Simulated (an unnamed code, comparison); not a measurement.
System: K₂SO₄, space group Pnma (No. 62).

Computed with the unnamed code: density functional and related methods for the ideal system with static nuclei, beside a published experiment.

- method: PBEsol
- wave cutoff: 420 eV
- k mesh: 4x4x4

The measurement: powder X-ray diffraction; powder.

What does the calculation give for the comparison of calculated and measured values of the lattice constant? The cases: a; c; b.

The mean deviation, computed less measured, is −0.03 Å and the mean absolute deviation 0.03 Å; every computed value is too low. The largest miss is that of a: 7.45 computed against 7.49 Å measured. The values, computed (measured): a 7.45 (7.49); c 10.05 (10.07); b 5.75 (5.76).

```tsv
value	computed lattice constant (Å)	measured
a	7.45	7.49
c	10.05	10.07
b	5.75	5.76
```

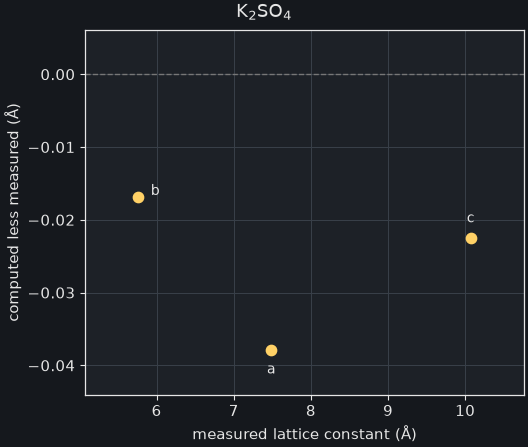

The deviations are plotted against the measured values.

Caveats: about the measurement of a: solution-grown crystal, probably with traces of water (0.5-0.9% mass loss on first heating); measurement temperature not stated; same axis in both settings; measured presumably near room temperature, computed with static nuclei; about the measurement of c: solution-grown crystal, probably with traces of water (0.5-0.9% mass loss on first heating); measurement temperature not stated; same quantity; the paper's longest axis b is c in standard Pnma; about the measurement of b: solution-grown crystal, probably with traces of water (0.5-0.9% mass loss on first heating); measurement temperature not stated; same quantity; the paper's shortest axis c is b in standard Pnma.

Notes kept with the whole set of runs made for this paper; some concern runs or levels that aren't shown here:
- Plain PBE (with or without D3, U or spin-orbit coupling) is not among the levels shown.
- r2SCAN is not among the levels shown.

Time and hardware: 6 of the runs behind this (unnamed code; inputs of 28 atoms) needed 18 s to 3.9 min of wall time each (median 2.6 min), on 8 threads of Intel Xeon at 2.5 GHz (Skylake/Cascade Lake). Among them: PBEsol single point, 18 s; PBEsol cell relaxation (2 runs), 2.6 to 3.9 min each. Launch command: `dft run input.yaml --threads 8 --pin off --max-ram 22528MiB --backend cpu --events-out ev --progress --plain --runs-dir out`. Each time covers all that its run computed. The hosts were shared, and the unnamed code was a development build.
